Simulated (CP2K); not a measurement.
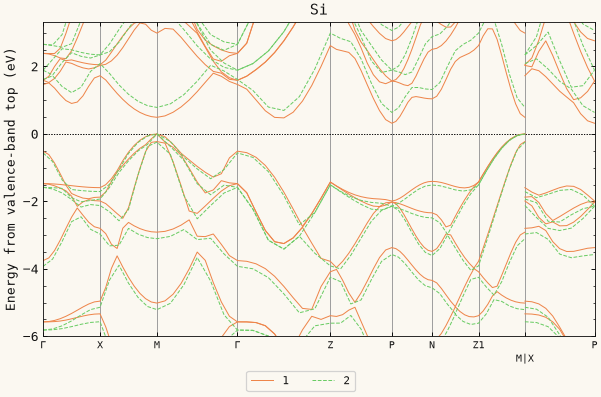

Band structures of Si, space group I4/mmm (No. 139), 4 atoms in the primitive cell (a = 6.651 Å, c = 3.845 Å (tetragonal axes)), by two methods on the same cell. Each is counted from its own valence-band top.

> Which curve is which? The methods: LDA, r2SCAN.

1 is LDA; 2 is r2SCAN. LDA gives a gap of 0.32 eV along the path and r2SCAN gives a gap of 0.64 eV along the path.

Settings. LDA: GTH_POTENTIALS Si GTH-PADE-q4; TZVP-MOLOPT-PBE-GTH basis, no spin polarisation, no spin-orbit coupling, 8×8×8 k mesh, Fermi-Dirac smearing of 0.026 eV (CP2K 2026.2). r2SCAN: POTENTIAL_UZH Si GTH-SCAN-q4; TZVP-MOLOPT-SCAN-GTH basis, no spin polarisation, no spin-orbit coupling, 8×8×8 k mesh, Fermi-Dirac smearing of 0.05 eV (CP2K).

In reduced coordinates of the cell that was run, X is (0, 0, 0.5), M is (−0.5, 0.5, 0.5), Z is (0.334, 0.334, −0.334), P is (0.25, 0.25, 0.25), N is (0, 0.5, 0) and Z1 is (−0.334, 0.666, 0.334). Bands are joined in order of energy. The basis of atomic orbitals isn't converged, which shifts gaps and empty levels. LDA, GGA and most meta-GGA functionals understate gaps. This isn't the form of Si at room conditions, which is diamond.

Wall-clock times with 4 atoms in the input: LDA band structure, 24 s; r2SCAN band structure, 36 s. They ran on 4 MPI ranks of Arm Neoverse V2. Launch command: `OMP_NUM_THREADS=1 mpirun -n 4 cp2k.psmp -i si_bands.inp -o si_bands.out`. This isn't a like-for-like benchmark. The hosts were shared, so the times are rough.
